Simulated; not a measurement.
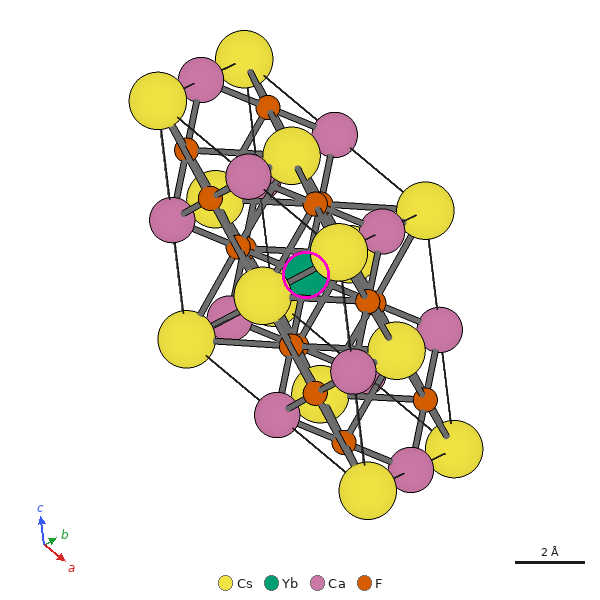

Ball-and-stick drawing of the structure, looking slightly off an axis. Lines trace the edges of the supercell. The host is CsCaF3, in a cell of 20 sites, and the cell is neutral. A ring marks the defect's site.

**Which defect is modelled here, and what are its neighbours?**

Ytterbium on a calcium site (a substitutional impurity). It is bonded to six F in an octahedral arrangement at about 2.3 Å.

The atoms were relaxed in the host's cell with DFT PBE+U, scalar-relativistic, plane waves, PAW.

Time and hardware: the PBE+U relaxation behind this took 5.3 s of wall time on 8 threads of Arm Neoverse V2. Shared machine; development build.
